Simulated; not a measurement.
# A series of single points on Ta3N

System: Ta3N (P3m1, 4 atoms in the cell).
Method: DFT PBE, scalar-relativistic, plane waves, PAW, no spin polarisation.

The 6 runs differ only in the geometry, by a shift of atoms along one path in a fixed cell. The shift s is measured from run 4: Ta2 moves along the Cartesian direction (0.00, 0.00, −1.00). The structure derives from a Materials Project entry.

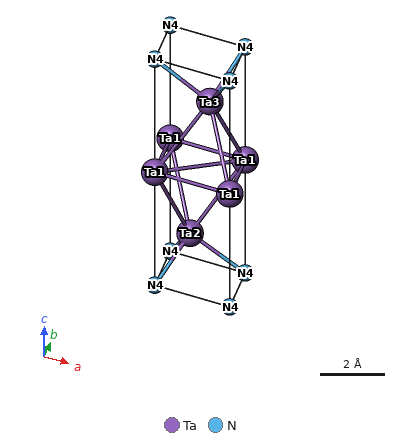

Figure 1. The structure of run 4 (ball-and-stick view of the cell of the calculation, seen at an oblique angle; atoms are numbered from 1 in the order of the input). An atom can appear more than once, as a periodic image.

## Input of run 4
```yaml
crystal:
  lattice:
    - [3.0217748255, 0.0, 0.0]
    - [-1.5108874128, 2.6169337634, 0.0]
    - [0.0, 0.0, 7.5575881873]
  atoms:
    - { symbol: Ta, position: [0.0, 0.0, 0.5] }
    - { symbol: Ta, position: [0.3333333333, 0.6666666667, 0.1616864937] }
    - { symbol: Ta, position: [0.6666666667, 0.3333333333, 0.8264049453] }
    - { symbol: "N", position: [0.0, 0.0, 0.0] }
basis:
  ecutwfc: 420
kpoints:
  mp_grid: { grid: [18, 18, 6] }
hamiltonian:
  xc: pbe
scf:
  occupations: { method: gaussian, width: 0.15 }
output:
  forces: true
  stress: true
  eigenvalues: true
```

Command:
```bash
dft run input.yaml --threads 1 --pin off --max-ram 2560MiB --backend cpu --events-out ev --progress --plain --runs-dir out
```

Lattice vectors (Å) and fractional positions of run 4:
```
   3.021775    0.000000    0.000000
  -1.510887    2.616934    0.000000
   0.000000    0.000000    7.557588
Ta  0.000000  0.000000  0.500000
Ta  0.333333  0.666667  0.161686
Ta  0.666667  0.333333  0.826405
N   0.000000  0.000000  0.000000
```

Run 3 differs from it as follows:
```diff
-    - { symbol: Ta, position: [0.3333333333, 0.6666666667, 0.1616864937] }
+    - { symbol: Ta, position: [0.3333333333, 0.6666666667, 0.1974121767] }
```

## Results, with one run withheld

| run | shift s of Ta2 (Å) | free energy per atom, from the lowest run given (meV) | pressure (GPa) | force along the path (eV/Å) |
| --- | --- | --- | --- | --- |
| 1 | −0.4500 | 221.96 | 2.25 | 4.687 |
| 2 | −0.3600 | 124.90 | 0.27 | 3.918 |
| 3 | −0.2700 | ? | ? | ? |
| 4 | 0.0000 | 0.00 | 2.12 | −1.390 |
| 5 | 0.0900 | 47.47 | 5.40 | −2.836 |
| 6 | 0.1800 | 128.20 | 9.88 | −4.364 |

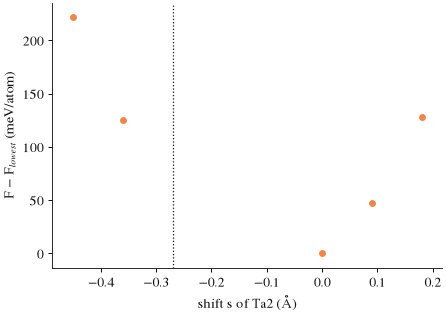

Figure 2. Free energy per atom of the runs given; the dotted line marks run 3.

Fit the runs given and predict run 3.

A cubic polynomial in the coordinate, fitted to the 5 runs given, misses them by at most 0.68 meV per atom. With x = s + 0.1080, it reads F = −11.47 − 98.283 x + 1882.3 x² + 506.18 x³ (meV per atom). At run 3 it gives 51.70 meV per atom, and the run itself gives 48.54. The slope of the fit gives a force −dF/ds of 2.673 eV/Å along the path (summed over the atoms that move), and the printed forces give 2.810 eV/Å. The fit has its minimum at s = −0.0822 Å.

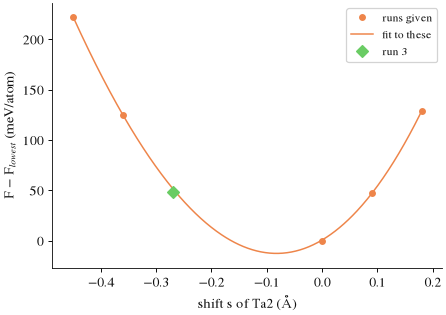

Figure 3. The fit and the withheld run.

## Output, shortened to warnings, some set-up lines, iterations and results (run 3)
```
Basis set: ecut = 420 eV, 1189 PW (Γ), exchange–correlation on 48×48×108 points (8 copies of the dense FFT grid, shifted against one another)
Symmetry: 6 space group operations
k-points: 202 of 1944 (time reversal used)
Initial density: superposition of atomic densities (neutral atoms: chi_scale 0, normalization atom), corrected by the library's trained network
[...]
SCF iter   1: F=—  HF=-30182.379925 eV  |F-HF|=—  |Δ(HF+E_count)|=         —  Δρ=1.24e-2  dr2=4.78e-1  ethr=1.77e-3  ⟨swp⟩=4.8  Hψ=22324  notcnv=0
SCF iter   2: F=—  HF=-30182.345449 eV  |F-HF|=—  |Δ(HF+E_count)|=   3.45e-2  Δρ=4.56e-3  dr2=2.06e-2  ethr=1.09e-3  ⟨swp⟩=1.0  Hψ=7071  notcnv=0
SCF iter   3: F=—  HF=-30182.343132 eV  |F-HF|=—  |Δ(HF+E_count)|=   2.32e-3  Δρ=2.43e-3  dr2=4.63e-3  ethr=4.67e-5  ⟨swp⟩=1.0  Hψ=5449  notcnv=0
SCF iter   4: F=—  HF=-30182.342135 eV  |F-HF|=—  |Δ(HF+E_count)|=   9.96e-4  Δρ=4.45e-4  dr2=1.13e-4  ethr=1.05e-5  ⟨swp⟩=2.0  Hψ=6766  notcnv=0
SCF iter   5: F=—  HF=-30182.342113 eV  |F-HF|=—  |Δ(HF+E_count)|=   2.20e-5  Δρ=2.22e-4  dr2=4.13e-5  ethr=2.56e-7  ⟨swp⟩=2.0  Hψ=7450  notcnv=0
SCF iter   6: F=—  HF=-30182.342118 eV  |F-HF|=—  |Δ(HF+E_count)|=   5.28e-6  Δρ=5.33e-5  dr2=7.49e-6  ethr=9.39e-8  ⟨swp⟩=2.0  Hψ=7206  notcnv=0
SCF iter   7: F=—  HF=-30182.342118 eV  |F-HF|=—  |Δ(HF+E_count)|=   4.81e-7  Δρ=1.43e-5  dr2=2.41e-7  ethr=1.70e-8  ⟨swp⟩=2.0  Hψ=6053  notcnv=0
SCF iter   8: F=-30182.342118 eV  HF=-30182.342118 eV  |F-HF|=3.34e-8  |Δ(HF+E_count)|=   4.29e-8  Δρ=5.14e-6  dr2=4.16e-8  ethr=2.27e-10  ⟨swp⟩=5.0  Hψ=18971  notcnv=0
SCF 1 converged in 8 iterations: F = -30182.342118 eV  dr2 = 4.16e-8
SCF converged after 8 iterations
Free energy (F): -30182.342118 eV
Harris-Foulkes:  -30182.342118 eV  (|F-HF|=3.34e-8)
Internal energy: -30182.302439 eV  (E = F + TS)
E sigma→0 (E₀):  -30182.322278 eV
Entropy (-TS):   -0.039679 eV (-9.920 meV/atom)
Fermi energy:    18.883882 eV
--- Per-component energies (eV) ---
  E_band       = -294.677004
  E_kinetic    = 1227.490604
  E_local      = -1810.194389  (includes V_loc(G=0)·N_el)
  E_nonlocal   = 87.536932
  E_hartree    = 623.293803
  E_xc         = -715.630604
  E_vxc        = -688.774221  (∫ρ·V_xc dr)
  E_paw        = -25316.538089  (= ΣΔE_a)
  E_vpaw       = -357.323432  (= ΣTr[D̂ρ^β])
  E_aug_tail   = 0.000527  (compensation charges beyond the density's cutoff)
  E_ewald      = -4278.261223
  E_smearing   = -0.039679  (= −TS)
  E_closure    = 0.000000  (closes the sum)
  Σ components = -30182.342118   (vs F -30182.342118, Δ=0.00e0)
--- Forces (eV/Å), atoms counted from 1 ---
  atom   1  Ta     0.00000000    -0.00000000     1.40898117
  atom   2  Ta     0.00000000     0.00000000    -2.80958329
  atom   3  Ta    -0.00000000    -0.00000000     0.34517985
  atom   4  N      0.00000000     0.00000000     1.05519113
  max |Σ_I F_I| component: 2.31e-4 eV/Å
--- Stress (GPa, compression-positive) ---
       -1.567342       0.000000       0.000000
        0.000000      -1.567342      -0.000000
        0.000000      -0.000000       0.569075
  P = ⅓ Tr σ = -0.8552 GPa (-8.552 kbar)
```

Notes: Spin–orbit coupling is left out, which matters for Ta.

Timing: 6 timed runs behind this (PBE single point; inputs of 4 atoms) needed 6 to 8.2 s of wall time each (median 6.3 s), on one thread of AMD EPYC 9R45 (Zen 5). The hosts were shared, so the times are rough. The program was a development build.
